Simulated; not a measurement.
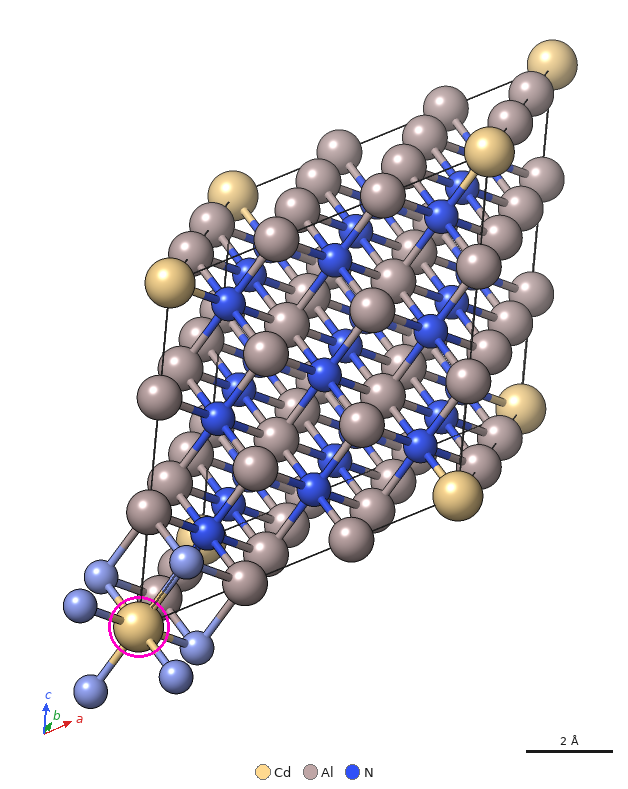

The image is a ball-and-stick drawing of a crystal, viewed slightly off an axis. The parallelepiped is the simulation cell. The neighbours of the ringed atom that lie outside the box are added in fainter colours.

The composition is Al26CdN27.

Q: Give the coordination environment of Al.

A: Six N in an octahedral arrangement at about 2.0 Å. Not all metal-metal contacts are counted.

Q: Which atom does the ring mark, and what are its neighbours?

A: It is the only cadmium atom in the cell, bonded to six N in an octahedral arrangement at about 2.0 Å.

Q: What is the topology of the bonding, in broad terms?

A: The bonds build a three-dimensional framework.

Origin of the cell: an entry, possibly a prediction, of the Crystallography Open Database, repeated into a supercell with a point defect put in. Earlier steps of the study may have refined or changed the cell and positions. It was run through an electronic-structure code as a DFT input.

At this level of theory the cell isn't at rest (compressed, at 40 GPa and force components up to 4.9 eV/Å), so its distances can differ from those at equilibrium, the more so the softer the solid.

Run time: the run behind this (54 atoms in its input) took 98 s on one thread of Intel Xeon Platinum 8259CL (Skylake/Cascade Lake). Command: `dft run input.yaml --threads 1 --pin off --max-ram 3072MiB --backend cpu --events-out ev --progress --plain --runs-dir out`. The host was shared, and the program was a development build.
